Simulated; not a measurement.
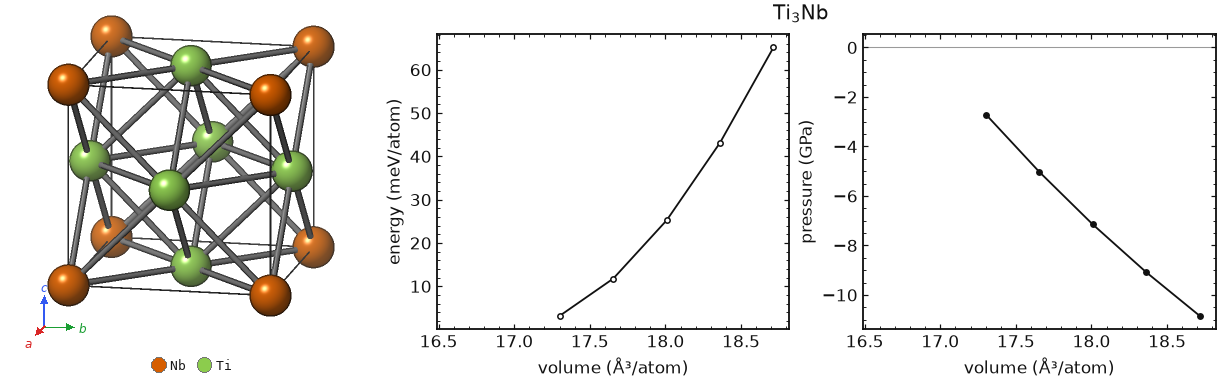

Plotted: energy and pressure against volume for Ti₃Nb, space group Pm-3m (No. 221). The conventional cell is drawn beside the plot.

Cell as given: a = 4.133 Å, b = 4.133 Å, c = 4.133 Å, α = 90.00°, β = 90.00°, γ = 90.00°; 4 atoms.

How it was computed, with an electronic-structure code: plane-wave DFT, no spin polarisation; energies at scaled volumes of the given cell, shape and fractions fixed, counted from the fit's minimum, third-order Birch-Murnaghan fit. Level: PBEsol.

- k mesh: 7×7×7
- occupations: Fermi–Dirac
- smearing width: 0.05 eV
- potentials: built-in PAW
- wave cutoff: 420 eV
- density cutoff: 1680 eV

The points at volume 16.60 Å³/atom and 16.95 Å³/atom are left out of the plot. What values does the calculation give there?

```tsv
volume (Å³/atom)	energy (meV/atom)	pressure (GPa)
16.60	2.73	2.67
16.95	0.01	-0.15
```

Time and hardware: a run of the PBEsol equation of state behind this (4 atoms in its input) took 30 s (wall time) on one thread of Intel Xeon at 2.3 GHz. The host was shared, and the program was a development build.
